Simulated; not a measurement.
Start from this file.

```cif
data_structure
_symmetry_space_group_name_H-M 'P 1'
_symmetry_Int_Tables_number 1
_cell_length_a 3.8683
_cell_length_b 3.8683
_cell_length_c 5.0662
_cell_angle_alpha 90.000
_cell_angle_beta 90.000
_cell_angle_gamma 90.000
_cell_volume 75.81
loop_
_atom_site_label
_atom_site_type_symbol
_atom_site_fract_x
_atom_site_fract_y
_atom_site_fract_z
_atom_site_occupancy
Sn1 Sn 0.00000 0.50000 0.22878 1
Sn2 Sn 0.50000 0.00000 0.77122 1
O1 O 0.50000 0.50000 0.00000 1
O2 O 0.00000 0.00000 0.00000 1
```

### Summarise the structure in words.

It has the composition SnO. It is primitive tetragonal, space group P4/nmm (No. 129). In the cell are 2 Sn, 2 O, which makes 2 formula units. Sn is coordinated by four O at 2.25 Å. Each O has four Sn in a distorted tetrahedral arrangement at 2.25 Å. The contacts within bonding distance build SnO layers parallel to (001).

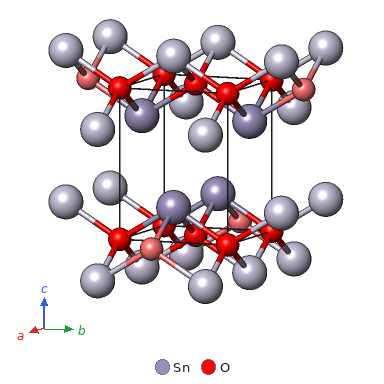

Drawn in the ball-and-stick manner and seen slightly off an axis. The conventional unit cell is outlined; an atom on or near a face, edge or corner is repeated at each equivalent position. Atoms just outside the outline that bond to atoms inside are added, in fainter colours.

Starting structure: a structure listed in the Materials Project. Earlier steps of the study, as a rule a relaxation of our own, may have changed the cell and positions, so they can lie some per cent off the listed ones. A calculation with the program used it as input.

A run of the PBE phonon calculation behind this took 2.4 min of wall time on 4 threads of Intel Xeon at 2.5 GHz (Skylake/Cascade Lake), with a peak memory of 1.3 GiB. The command was `dft run input.yaml --threads 4 --pin off --max-ram 10240MiB --backend cpu --events-out ev --progress --plain --runs-dir out`. The host was shared with other jobs. The program was a development build.
